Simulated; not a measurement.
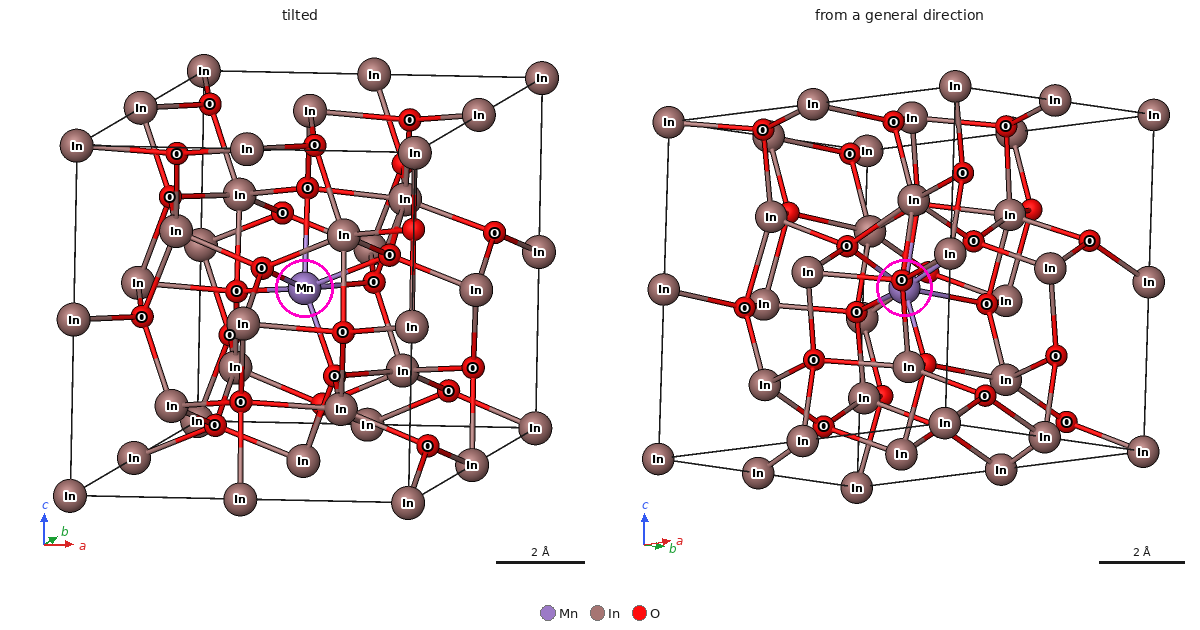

Ball-and-stick drawing of the structure, looking slightly off an axis and from a general direction. Lines trace the edges of the supercell. The host is In₂O₃, in a cell of 40 sites, and the cell carries a charge of -1. A ring marks the defect's site.

Q: Describe the defect.

A: Manganese on an indium site (a substitutional impurity). It is bonded to six O at about 2.1 to 2.3 Å.

The calculation: DFT PBE, scalar-relativistic, plane waves, PAW, with 420 eV cutoff, a 2×2×2 sampling of the Brillouin zone, Gaussian smearing of 0.01 eV, collinear spins.

Q: Is the defect magnetic?

A: Yes, a net moment of 5.0 μB per cell in this solution.

The atoms were relaxed in the host's cell with DFT PBE, scalar-relativistic, plane waves, PAW.

Time and hardware: the PBE relaxation behind this (40 atoms in its input) took 5.9 min of wall time on 4 threads of Arm Neoverse V2, with a peak memory of 2.5 GiB. The machine was shared, and the program was a development build.
